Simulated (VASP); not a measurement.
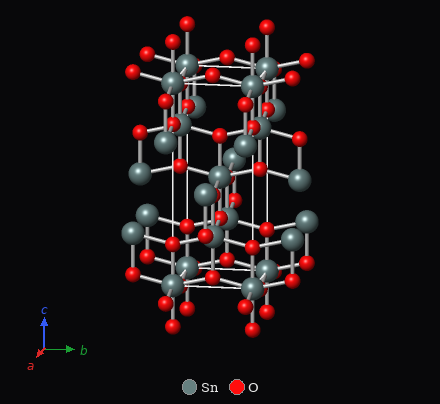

SnO₂ (space group I4_1/amd, No. 141): a cell listed in the Materials Project, as set up for an electronic-structure calculation.

Bonds are taken as O–Sn below 2.3 Å; no other contact counts. Atoms with one bond or none are removed and atoms with two bonds are replaced by edges, until no such atom is left.

Question: What kind of net remains, and which atoms are its nodes?

Answer: A binodal (3,6)-connected, three-periodic net: O is a 3-connected node; Sn is a 6-connected node, in the ratio 2:1.

Question: Which named net is it?

Answer: It is the ant net, known from anatase.

Question: Is the net interpenetrated?

Answer: It is a single net, without interpenetration.

Question: Give the first four terms of the coordination sequence (nodes one, two, three … edges away).

Answer: O: 3, 13, 16, 54; Sn: 6, 8, 32, 28.

Question: How many nodes does the smallest cycle have?

Answer: Four.

Run time: the PBE single point behind this (6 atoms in its input) took 3.1 min of wall time on one MPI rank of Intel Xeon Platinum 8559C (Emerald Rapids). The command was `mpirun -np 1 vasp_std > vasp.out`. The host was shared, so the time is rough.
